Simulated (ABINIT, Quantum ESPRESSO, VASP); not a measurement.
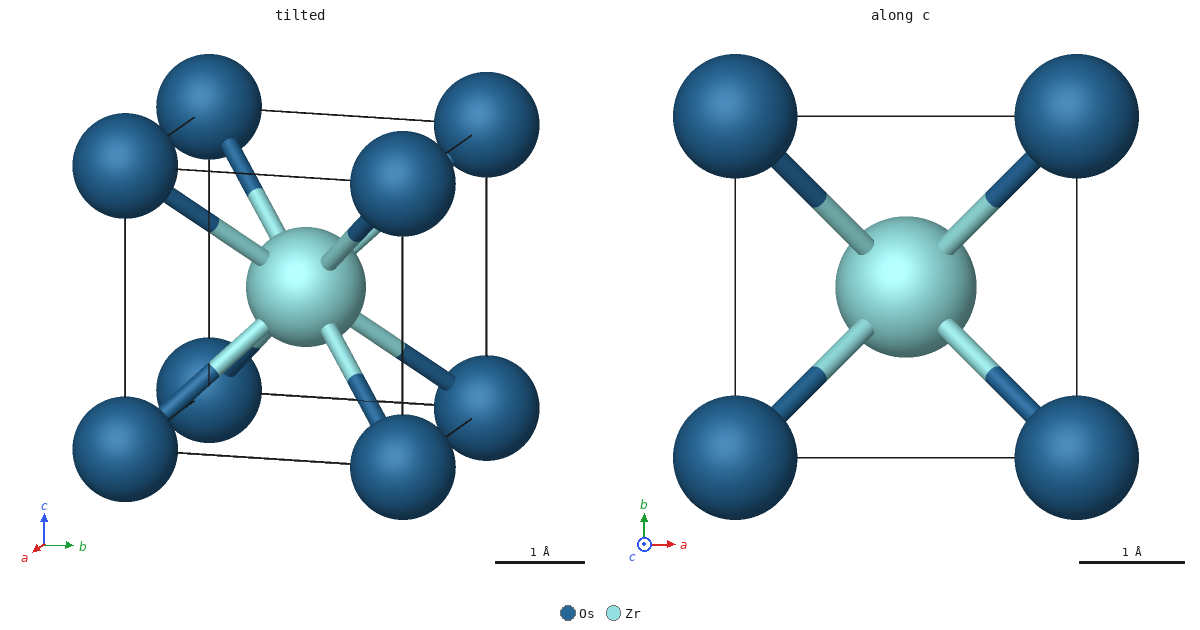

ZrOs, caesium chloride (CsCl, B2) type, space group Pm-3m (No. 221), a = 3.263 Å, b = 3.263 Å, c = 3.263 Å, α = 90.00°, β = 90.00°, γ = 90.00° (17.37 Å³/atom). The image is a ball-and-stick drawing of a crystal, viewed slightly off an axis and along the c axis. The parallelepiped is the conventional unit cell. The cell is a structure as deposited in the Crystallography Open Database.

The cell was scaled uniformly, at fixed shape and fractional positions, in three programs or potential sets. Alike in all runs: functional PBE; k mesh 8 × 8 × 8 on the run's cell of 2 atoms; occupations fermi-dirac, width 0.05 eV; no spin polarisation; no spin-orbit coupling.

Energies from VASP (PBE potentials, release 64 Os, Zr_sv):

| volume (Å³/atom) | E − E(lowest point) (meV/atom) |
| --- | --- |
| 16.329 | 75.05 |
| 16.676 | 39.75 |
| 17.023 | 16.14 |
| 17.371 | 3.20 |
| 17.718 | 0.00 |
| 18.066 | 5.67 |
| 18.413 | 19.36 |

Q: What equilibrium volume and bulk modulus do these points give?

A: V0 = 17.67 Å³/atom (a0 = 3.281 Å), B0 = 210 GPa and B0′ = 3.7. V0 lies 1.7 % above the volume of the cell as given.

The same fit in all programs:

```tsv
program	V0 (Å³/atom)	a0 (Å)	B0 (GPa)	B0′
VASP (PBE potentials, release 64 Os, Zr_sv)	17.67	3.281	210	3.7
ABINIT (JTH PAW PBE v2.0)	?	?	?	?
Quantum ESPRESSO (SSSP 1.3 efficiency)	17.65	3.280	208	3.6
```

Q: Estimate the row of ABINIT (JTH PAW PBE v2.0).

A: V0 = 17.64 Å³/atom, a0 = 3.280 Å, B0 = 210 GPa and B0′ = 3.7. The other rows span 17.65 to 17.67 Å³/atom and 208 to 210 GPa.

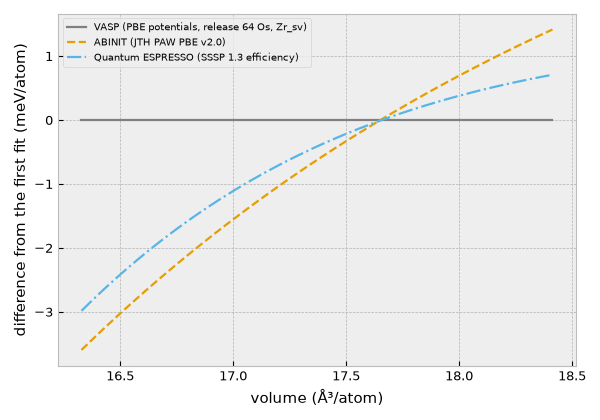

Each fitted curve, counted from its own minimum, less that of VASP (PBE potentials, release 64 Os, Zr_sv). With one functional throughout, the spread comes from potentials, basis sets and numerical settings; B0′ is uncertain by a few tenths over so narrow a range.

Wall time of the runs with 2 atoms in the input: PBE equation of state in Quantum ESPRESSO, 4.1 min on one thread of Arm Neoverse V1. Each time covers all that its run computed. The hosts were shared, so the times are rough. The version of Quantum ESPRESSO was 7.5.
